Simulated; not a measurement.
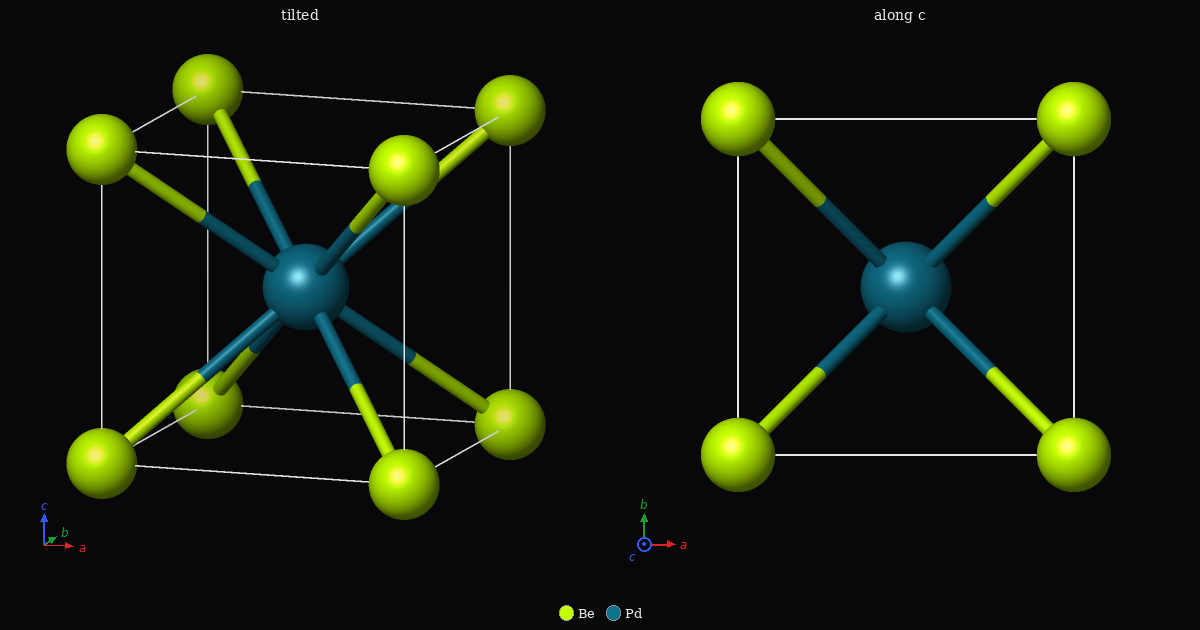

Ball-and-stick drawing of the structure, looking slightly off an axis and along the c axis. The edges of the conventional unit cell are marked.

BePd, caesium chloride (CsCl, B2) type, space group Pm-3m (No. 221), a = 2.829 Å, b = 2.829 Å, c = 2.829 Å, α = 90.00°, β = 90.00°, γ = 90.00°. The initial geometry was a structure as deposited in the Crystallography Open Database. Earlier steps of the study may have refined or changed the cell and positions. It was run through an electronic-structure code as a DFT input.

This one geometry was computed with an electronic-structure code (DFT, plane waves, PAW) at four levels of theory: PBE, PBE with spin-orbit coupling, r2SCAN and PBEsol.

### Which level gives the highest pressure at this volume, and what does that say about its equilibrium volume?

Highest: PBE (0.0 GPa) and PBE with spin-orbit coupling (-0.1 GPa), which points to the largest equilibrium volume. Lowest, with the smallest volume: PBEsol (-5.9 GPa). Levels within 0.5 GPa of each other can't be told apart.

### How does the band gap change with the level of theory?

All levels give a metal.

### Collect the results in a table.

| level | cutoff (eV) | k-mesh of the run's cell | gap (eV) | pressure (GPa) |
| --- | --- | --- | --- | --- |
| PBE | 420 | 14×14×14 | metal | 0.0 |
| PBE with spin-orbit coupling | 420 | 14×14×14 | metal | -0.1 |
| r2SCAN | 500 | 14×14×14 | metal | -3.1 |
| PBEsol | 420 | 14×14×14 | metal | -5.9 |

Gaps are taken on the k-mesh, the band path or extra points of each run.

Wall times with 2 atoms in the input: PBE single point with spin-orbit coupling, 9.2 s; PBEsol single point, 10 s; r2SCAN single point, 12 s; PBE single point, 17 s. They ran on one thread of Arm Neoverse V1 (where recorded). The times give a sense of scale, and aren't a controlled comparison. Some hosts were shared, so the times are rough. The program was a development build.
